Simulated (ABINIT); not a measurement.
**Phonon bands calculation, with input and output: PbSe (part 3 of 4)**

PbSe (Fm-3m, 2 atoms in the cell); Kohn-Sham DFT of a periodic cell, PBEsol, JTH PAW PBE v2.0, no spin polarisation (ABINIT 10.8.3); cutoff 326.54 eV, 4×4×4 k-mesh, fermi-dirac of 0.05 eV. The structure derives from an entry of the Crystallography Open Database. The settings are looser than a standard set-up, so the numbers are not reference values.

Geometry of the input (Å; fractional positions):
```
0.0000  3.0606  3.0606
3.0606  0.0000  3.0606
3.0606  3.0606  0.0000
Pb 0.0000  0.0000  0.0000
Se 0.5000  0.5000  0.5000
```

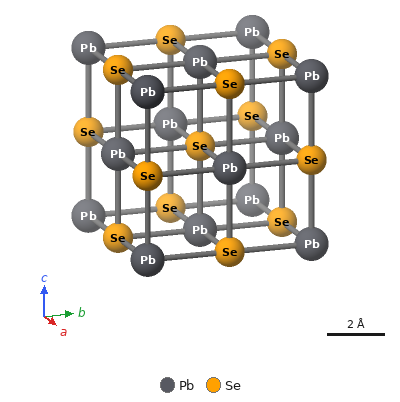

Figure 1. The input geometry (ball-and-stick view of the cell 4 times as large as that of the calculation, set on its symmetry axes, seen slightly off an axis).

Output, continued:
```
 ----iterations are completed or convergence reached----

 Mean square residual over all n,k,spin=   17.378E-15; max=  57.127E-13

 2DEtotal=    0.4039499009E+01 Ha. Also 2DEtotal=    0.109920367765E+03 eV
    (2DErelax=    1.0006614079E+03 Ha. 2DEnonrelax=   -9.9662190886E+02 Ha)
    (  non-var. 2DEtotal :    4.0419970483E+00 Ha)

--------------------------------------------------------------------------------
 Perturbation wavevector (in red.coord.)   0.500000  0.000000  0.000000
 Perturbation : displacement of atom   1   along direction   2
 The set of symmetries contains only one element for this perturbation.
 symkpt : not enough symmetry to change the number of k points.

--------------------------------------------------------------------------------

--------------------------------------------------------------------------------

 dfpt_looppert : total number of electrons, from k and k+q
  fully or partially occupied states are    2.000000E+01 and    2.000000E+01.
 Initialisation of the first-order wave-functions :
  ireadwf=   0

--- !BeginCycle
iteration_state: {dtset: 3, }
solver: {iscf: 7, nstep: 80, nline: 4, wfoptalg: 10, }
tolerances: {tolvrs: 1.00E-08, }
...

     iter   2DEtotal(Ha)        deltaE(Ha) residm    vres2
-ETOT  1   1412.7942911296      2.391E+03 1.546E+01 4.926E+06
 ETOT  2   140.74907902790     -1.272E+03 1.003E+01 4.667E+05
 ETOT  3   3.3358242847555     -1.374E+02 2.371E+00 2.404E+03
 ETOT  4   1.9632585751462     -1.373E+00 1.232E-01 1.517E+03
 ETOT  5   1.4977496270924     -4.655E-01 1.867E-02 8.234E+01
 ETOT  6   1.4659440498306     -3.181E-02 2.098E-03 1.761E+00
 ETOT  7   1.4655041164453     -4.399E-04 1.193E-04 5.521E-01
 ETOT  8   1.4653294400357     -1.747E-04 1.256E-05 3.825E-03
 ETOT  9   1.4653272541943     -2.186E-06 9.034E-07 4.397E-04
 ETOT 10   1.4653271304453     -1.237E-07 3.599E-08 3.072E-05
 ETOT 11   1.4653271264208     -4.025E-09 4.506E-08 2.268E-06
 ETOT 12   1.4653271257941     -6.263E-10 3.239E-07 2.036E-07
 ETOT 13   1.4653271258833      8.913E-11 1.733E-07 1.795E-08
 ETOT 14   1.4653271258569     -2.615E-11 1.322E-06 1.601E-09

 At SCF step   14       vres2   =  1.60E-09 < tolvrs=  1.00E-08 =>converged.
================================================================================

 ----iterations are completed or convergence reached----

 Mean square residual over all n,k,spin=   13.781E-10; max=  13.215E-07

 2DEtotal=    0.1465327126E+01 Ha. Also 2DEtotal=    0.398735823984E+02 eV
    (2DErelax=    9.7987421470E+02 Ha. 2DEnonrelax=   -9.7840888757E+02 Ha)
    (  non-var. 2DEtotal :    1.4658633383E+00 Ha)

--------------------------------------------------------------------------------
 Perturbation wavevector (in red.coord.)   0.500000  0.000000  0.000000
 Perturbation : displacement of atom   2   along direction   1
 Found     2 symmetries that leave the perturbation invariant.
 symkpt : the number of k-points, thanks to the symmetries,
 is reduced to    40 .

--------------------------------------------------------------------------------

--------------------------------------------------------------------------------

 dfpt_looppert : total number of electrons, from k and k+q
  fully or partially occupied states are    2.000000E+01 and    2.000000E+01.
 Initialisation of the first-order wave-functions :
  ireadwf=   0

--- !BeginCycle
iteration_state: {dtset: 3, }
solver: {iscf: 7, nstep: 80, nline: 4, wfoptalg: 10, }
tolerances: {tolvrs: 1.00E-08, }
...

     iter   2DEtotal(Ha)        deltaE(Ha) residm    vres2
-ETOT  1   1070.2741547548      8.054E+02 2.536E+01 1.123E+07
 ETOT  2   127.32573518759     -9.429E+02 2.339E+00 1.386E+06
 ETOT  3   8.0127084034728     -1.193E+02 4.557E-01 4.853E+04
 ETOT  4   3.7373518482868     -4.275E+00 2.911E+00 9.154E+02
 ETOT  5   3.6581668966523     -7.918E-02 8.529E-02 1.198E+02
 ETOT  6   3.6447433619322     -1.342E-02 4.367E-02 5.793E+00
 ETOT  7   3.6444580733939     -2.853E-04 1.473E-02 5.331E-01
 ETOT  8   3.6444446554985     -1.342E-05 1.315E-03 4.505E-02
 ETOT  9   3.6444436066024     -1.049E-06 3.352E-03 4.532E-03
 ETOT 10   3.6444434603407     -1.463E-07 2.967E-04 3.657E-04
 ETOT 11   3.6444434552657     -5.075E-09 7.572E-04 3.304E-05
 ETOT 12   3.6444434555622      2.965E-10 6.755E-05 2.923E-06
 ETOT 13   3.6444434549961     -5.662E-10 1.724E-04 2.618E-07
 ETOT 14   3.6444434548381     -1.580E-10 1.543E-05 2.408E-08
 ETOT 15   3.6444434548850      4.690E-11 3.939E-05 2.122E-09

 At SCF step   15       vres2   =  2.12E-09 < tolvrs=  1.00E-08 =>converged.
================================================================================

 ----iterations are completed or convergence reached----

 Mean square residual over all n,k,spin=   65.878E-09; max=  39.395E-06

 2DEtotal=    0.3644443455E+01 Ha. Also 2DEtotal=    0.991703585025E+02 eV
    (2DErelax=   -2.6124360536E+02 Ha. 2DEnonrelax=    2.6488804881E+02 Ha)
    (  non-var. 2DEtotal :    3.6421230588E+00 Ha)

--------------------------------------------------------------------------------
 Perturbation wavevector (in red.coord.)   0.500000  0.000000  0.000000
 Perturbation : displacement of atom   2   along direction   2
 The set of symmetries contains only one element for this perturbation.
 symkpt : not enough symmetry to change the number of k points.

--------------------------------------------------------------------------------

--------------------------------------------------------------------------------

 dfpt_looppert : total number of electrons, from k and k+q
  fully or partially occupied states are    2.000000E+01 and    2.000000E+01.
 Initialisation of the first-order wave-functions :
  ireadwf=   0

--- !BeginCycle
iteration_state: {dtset: 3, }
solver: {iscf: 7, nstep: 80, nline: 4, wfoptalg: 10, }
tolerances: {tolvrs: 1.00E-08, }
...

     iter   2DEtotal(Ha)        deltaE(Ha) residm    vres2
-ETOT  1   112.08440474381     -9.793E+01 1.428E+01 3.924E+05
 ETOT  2   11.374060115418     -1.007E+02 1.394E+00 3.542E+04
 ETOT  3   3.1836447834987     -8.190E+00 1.424E+00 1.168E+03
 ETOT  4   2.9317395701040     -2.519E-01 2.936E-01 2.642E+01
 ETOT  5   2.9286300136165     -3.110E-03 4.205E-02 1.141E+00
 ETOT  6   2.9285601050333     -6.991E-05 3.700E-02 9.557E-02
 ETOT  7   2.9285541253977     -5.980E-06 5.391E-03 7.723E-03
 ETOT  8   2.9285539219209     -2.035E-07 5.831E-03 6.406E-04
 ETOT  9   2.9285539219327      1.174E-11 1.210E-03 5.857E-05
 ETOT 10   2.9285539210043     -9.283E-10 1.246E-03 5.166E-06
 ETOT 11   2.9285539208564     -1.479E-10 2.807E-04 4.634E-07
 ETOT 12   2.9285539208529     -3.524E-12 2.973E-04 4.150E-08
 ETOT 13   2.9285539208618      8.924E-12 6.634E-05 3.749E-09

 At SCF step   13       vres2   =  3.75E-09 < tolvrs=  1.00E-08 =>converged.
================================================================================

 ----iterations are completed or convergence reached----

 Mean square residual over all n,k,spin=   16.993E-08; max=  66.344E-06

 2DEtotal=    0.2928553921E+01 Ha. Also 2DEtotal=    0.796900118828E+02 eV
    (2DErelax=   -2.0708974208E+02 Ha. 2DEnonrelax=    2.1001829600E+02 Ha)
    (  non-var. 2DEtotal :    2.9285643618E+00 Ha)

================================================================================

 ---- first-order wavefunction calculations are completed ----

 ==> Compute Derivative Database <==

  Dynamical matrix, in cartesian coordinates,
   if specified in the inputs, asr has been imposed
     j1       j2             matrix element
  dir pert dir pert     real part    imaginary part

   1    1   1    1         0.0411475206        -0.0000006097
   1    1   2    1        -0.0192476717         0.0000006097
   1    1   3    1        -0.0192476717         0.0000006097

   2    1   1    1        -0.0192476717         0.0000006097
   2    1   2    1         0.0411475206        -0.0000006097
   2    1   3    1         0.0192476717        -0.0000006097

   3    1   1    1        -0.0192476717         0.0000006097
   3    1   2    1         0.0192476717        -0.0000006097
   3    1   3    1         0.0411475206        -0.0000006097

   1    2   1    2         0.0491166519        -0.0000001873
   1    2   2    2        -0.0053329135         0.0000001873
   1    2   3    2        -0.0053329135         0.0000001873

   2    2   1    2        -0.0053329135         0.0000001873
   2    2   2    2         0.0491166519        -0.0000001873
   2    2   3    2         0.0053329135        -0.0000001873

   3    2   1    2        -0.0053329135         0.0000001873
   3    2   2    2         0.0053329135        -0.0000001873
   3    2   3    2         0.0491166519        -0.0000001873

  Phonon wavevector (reduced coordinates) :  0.50000  0.00000  0.00000
 Phonon energies in Hartree :
   2.407940E-04  2.407940E-04  4.591964E-04  5.515346E-04  5.515346E-04
   6.444709E-04
 Phonon frequencies in cm-1    :
   5.284817E+01  5.284817E+01  1.007820E+02  1.210479E+02  1.210479E+02
   1.414450E+02

================================================================================
== DATASET  4 ==================================================================

--- !DatasetInfo
iteration_state: {dtset: 4, }
dimensions: {natom: 2, nkpt: 64, mband: 17, nsppol: 1, nspinor: 1, nspden: 1, mpw: 778, }
cutoff_energies: {ecut:  12.0, pawecutdg:  24.0, }
electrons: {nelect:   2.00000000E+01, charge:   0.00000000E+00, occopt:   3.00000000E+00, tsmear:   1.83747000E-03, }
meta: {optdriver: 1, rfphon: 1, }
...

 mkfilename : getwfk/=0, take file _WFK from output of DATASET   1.

 Real(R)+Recip(G) space primitive vectors, cartesian coordinates (Bohr,Bohr^-1):
 R(1)=  0.0000000  5.7837903  5.7837903  G(1)= -0.0864485  0.0864485  0.0864485
 R(2)=  5.7837903  0.0000000  5.7837903  G(2)=  0.0864485 -0.0864485  0.0864485
 R(3)=  5.7837903  5.7837903  0.0000000  G(3)=  0.0864485  0.0864485 -0.0864485
 Unit cell volume ucvol=  3.8696136E+02 bohr^3
 Angles (23,13,12)=  6.00000000E+01  6.00000000E+01  6.00000000E+01 degrees
 setup1 : take into account q-point for computing boxcut.

 Coarse grid specifications (used for wave-functions):

 getcut: wavevector=  0.5000  0.5000  0.0000  ngfft=  30  30  30
         ecut(hartree)=     12.000   => boxcut(ratio)=   2.27495

 getcut : COMMENT -
  Note that boxcut > 2.2 ; recall that boxcut=Gcut(box)/Gcut(sphere) = 2
  is sufficient for exact treatment of convolution.
  Such a large boxcut is a waste : you could raise ecut
  e.g. ecut=   15.526257 Hartrees makes boxcut=2

 Fine grid specifications (used for densities):

 getcut: wavevector=  0.5000  0.5000  0.0000  ngfft=  40  40  40
         ecut(hartree)=     24.000   => boxcut(ratio)=   2.16276
--------------------------------------------------------------------------------

 ==>  initialize data related to q vector <==

 The list of irreducible perturbations for this q vector is:
    1)    idir= 1    ipert=   1
    2)    idir= 1    ipert=   2

================================================================================

 The perturbation idir=   2  ipert=   1 is
 symmetric of a previously calculated perturbation.
 So, its SCF calculation is not needed.

 The perturbation idir=   3  ipert=   1 is
 symmetric of a previously calculated perturbation.
 So, its SCF calculation is not needed.

 The perturbation idir=   2  ipert=   2 is
 symmetric of a previously calculated perturbation.
 So, its SCF calculation is not needed.

 The perturbation idir=   3  ipert=   2 is
 symmetric of a previously calculated perturbation.
 So, its SCF calculation is not needed.

--------------------------------------------------------------------------------
 Perturbation wavevector (in red.coord.)   0.500000  0.500000  0.000000
 Perturbation : displacement of atom   1   along direction   1
 Found     2 symmetries that leave the perturbation invariant.
 symkpt : the number of k-points, thanks to the symmetries,
 is reduced to    40 .

--------------------------------------------------------------------------------

--------------------------------------------------------------------------------

 dfpt_looppert : total number of electrons, from k and k+q
  fully or partially occupied states are    2.000000E+01 and    2.000000E+01.
 Initialisation of the first-order wave-functions :
  ireadwf=   0

--- !BeginCycle
iteration_state: {dtset: 4, }
solver: {iscf: 7, nstep: 80, nline: 4, wfoptalg: 10, }
tolerances: {tolvrs: 1.00E-08, }
...

     iter   2DEtotal(Ha)        deltaE(Ha) residm    vres2
-ETOT  1   3980.1544716387      4.970E+03 6.105E+01 2.706E+07
 ETOT  2   401.06231299424     -3.579E+03 1.224E+01 2.963E+06
 ETOT  3   11.429863057114     -3.896E+02 4.761E+00 7.425E+04
 ETOT  4   1.8890080174947     -9.541E+00 1.943E-01 1.173E+04
 ETOT  5  0.62135447941231     -1.268E+00 1.354E-01 5.880E+02
 ETOT  6  0.52652661315509     -9.483E-02 6.223E-03 6.202E+01
 ETOT  7  0.51946646769333     -7.060E-03 1.327E-03 2.153E+00
 ETOT  8  0.51935807445674     -1.084E-04 2.807E-03 2.031E-01
 ETOT  9  0.51935418331099     -3.891E-06 4.425E-04 2.638E-02
 ETOT 10  0.51935235143223     -1.832E-06 7.226E-04 2.111E-03
 ETOT 11  0.51935226177242     -8.966E-08 1.211E-04 1.599E-04
 ETOT 12  0.51935224596267     -1.581E-08 1.987E-04 1.356E-05
 ETOT 13  0.51935224661660      6.538E-10 3.395E-05 1.322E-06
 ETOT 14  0.51935224576713     -8.496E-10 5.615E-05 1.027E-07
 ETOT 15  0.51935224578896      2.183E-11 9.721E-06 9.345E-09

 At SCF step   15       vres2   =  9.34E-09 < tolvrs=  1.00E-08 =>converged.
================================================================================

 ----iterations are completed or convergence reached----

 Mean square residual over all n,k,spin=   32.271E-09; max=  97.214E-07

 2DEtotal=    0.5193522458E+00 Ha. Also 2DEtotal=    0.141322945579E+02 eV
    (2DErelax=    9.9076444806E+02 Ha. 2DEnonrelax=   -9.9024509581E+02 Ha)
    (  non-var. 2DEtotal :    5.2197386394E-01 Ha)

--------------------------------------------------------------------------------
 Perturbation wavevector (in red.coord.)   0.500000  0.500000  0.000000
 Perturbation : displacement of atom   2   along direction   1
 Found     2 symmetries that leave the perturbation invariant.
 symkpt : the number of k-points, thanks to the symmetries,
 is reduced to    40 .

--------------------------------------------------------------------------------

--------------------------------------------------------------------------------

 dfpt_looppert : total number of electrons, from k and k+q
  fully or partially occupied states are    2.000000E+01 and    2.000000E+01.
 Initialisation of the first-order wave-functions :
  ireadwf=   0

--- !BeginCycle
iteration_state: {dtset: 4, }
solver: {iscf: 7, nstep: 80, nline: 4, wfoptalg: 10, }
tolerances: {tolvrs: 1.00E-08, }
...

     iter   2DEtotal(Ha)        deltaE(Ha) residm    vres2
-ETOT  1   486.51801808512      2.408E+02 1.532E+01 3.632E+06
 ETOT  2   50.606881017257     -4.359E+02 7.878E-01 4.307E+05
 ETOT  3   2.1996805283114     -4.841E+01 3.909E-01 2.085E+04
 ETOT  4 -0.25187339678891     -2.452E+00 1.217E-01 6.024E+02
 ETOT  5 -0.29939734243561     -4.752E-02 5.099E-03 3.317E+01
 ETOT  6 -0.30073605401878     -1.339E-03 6.429E-04 3.984E+00
 ETOT  7 -0.30090055538065     -1.645E-04 2.809E-04 3.320E-01
 ETOT  8 -0.30090567253075     -5.117E-06 2.467E-05 3.045E-02
 ETOT  9 -0.30090598264405     -3.101E-07 6.193E-05 2.619E-03
 ETOT 10 -0.30090598599867     -3.355E-09 6.189E-06 2.351E-04
 ETOT 11 -0.30090598531891      6.798E-10 1.546E-05 2.131E-05
 ETOT 12 -0.30090598440393      9.150E-10 1.579E-06 1.898E-06
 ETOT 13 -0.30090598435464      4.928E-11 3.976E-06 1.680E-07
 ETOT 14 -0.30090598433043      2.422E-11 4.089E-07 1.547E-08
 ETOT 15 -0.30090598433091     -4.832E-13 1.040E-06 1.417E-09

 At SCF step   15       vres2   =  1.42E-09 < tolvrs=  1.00E-08 =>converged.
================================================================================

 ----iterations are completed or convergence reached----

 Mean square residual over all n,k,spin=   34.652E-10; max=  10.397E-07

 2DEtotal=   -0.3009059843E+00 Ha. Also 2DEtotal=   -0.818806896336E+01 eV
    (2DErelax=   -2.4598366765E+02 Ha. 2DEnonrelax=    2.4568276167E+02 Ha)
    (  non-var. 2DEtotal :   -3.0177711751E-01 Ha)

================================================================================

 ---- first-order wavefunction calculations are completed ----

 ==> Compute Derivative Database <==

  Dynamical matrix, in cartesian coordinates,
   if specified in the inputs, asr has been imposed
     j1       j2             matrix element
  dir pert dir pert     real part    imaginary part

   1    1   1    1         0.0055195650         0.0000000000
   1    1   1    2         0.0059870316         0.0000011866

   2    1   2    1         0.0055195650         0.0000000000
   2    1   2    2         0.0059870316         0.0000011866

   3    1   3    1         0.0100839946         0.0000000000
   3    1   3    2         0.0056615038        -0.0000001086

   1    2   1    1         0.0059870751        -0.0000009469
   1    2   1    2         0.0102122052         0.0000000000

   2    2   2    1         0.0059870751        -0.0000009469
   2    2   2    2         0.0102122052         0.0000000000

   3    2   3    1         0.0056615256         0.0000002285
   3    2   3    2        -0.0192333413         0.0000000000

  Phonon wavevector (reduced coordinates) :  0.50000  0.50000  0.00000
 Phonon energies in Hartree :
  -3.704345E-04  6.831024E-05  6.831024E-05  1.740547E-04  2.844244E-04
   2.844244E-04
 Phonon frequencies in cm-1    :
  -8.130098E+01  1.499236E+01  1.499236E+01  3.820060E+01  6.242393E+01
   6.242393E+01

== END DATASET(S) ==============================================================
================================================================================

 -outvars: echo values of variables after computation  --------
            acell      8.1795146379E+00  8.1795146379E+00  8.1795146379E+00 Bohr
           etotal1    -7.0854695730E+01
           etotal2    -9.5310038373E-01
           etotal3     2.9285539209E+00
           etotal4    -3.0090598433E-01
            fcart1    -0.0000000000E+00 -0.0000000000E+00 -0.0000000000E+00
                      -0.0000000000E+00 -0.0000000000E+00 -0.0000000000E+00
            fcart2     0.0000000000E+00  0.0000000000E+00  0.0000000000E+00
                       0.0000000000E+00  0.0000000000E+00  0.0000000000E+00
            fcart3     0.0000000000E+00  0.0000000000E+00  0.0000000000E+00
                       0.0000000000E+00  0.0000000000E+00  0.0000000000E+00
            fcart4     0.0000000000E+00  0.0000000000E+00  0.0000000000E+00
                       0.0000000000E+00  0.0000000000E+00  0.0000000000E+00
            rprim      0.0000000000E+00  7.0710678120E-01  7.0710678120E-01
                       7.0710678120E-01  0.0000000000E+00  7.0710678120E-01
                       7.0710678120E-01  7.0710678120E-01  0.0000000000E+00
           strten1     5.6994538494E-05  5.6994538494E-05  5.6994538494E-05
                       0.0000000000E+00  0.0000000000E+00  0.0000000000E+00
           strten2     0.0000000000E+00  0.0000000000E+00  0.0000000000E+00
                       0.0000000000E+00  0.0000000000E+00  0.0000000000E+00
           strten3     0.0000000000E+00  0.0000000000E+00  0.0000000000E+00
                       0.0000000000E+00  0.0000000000E+00  0.0000000000E+00
           strten4     0.0000000000E+00  0.0000000000E+00  0.0000000000E+00
                       0.0000000000E+00  0.0000000000E+00  0.0000000000E+00
           xangst      0.0000000000E+00  0.0000000000E+00  0.0000000000E+00
                       3.0606500001E+00  3.0606500001E+00  3.0606500001E+00
             xred      0.0000000000E+00  0.0000000000E+00  0.0000000000E+00
                       5.0000000000E-01  5.0000000000E-01  5.0000000000E-01
 Calculation completed.
```

Timing: the ABINIT run behind this took 7.3 min of wall time on one thread of Arm Neoverse V1. The host was shared, so the time is rough.
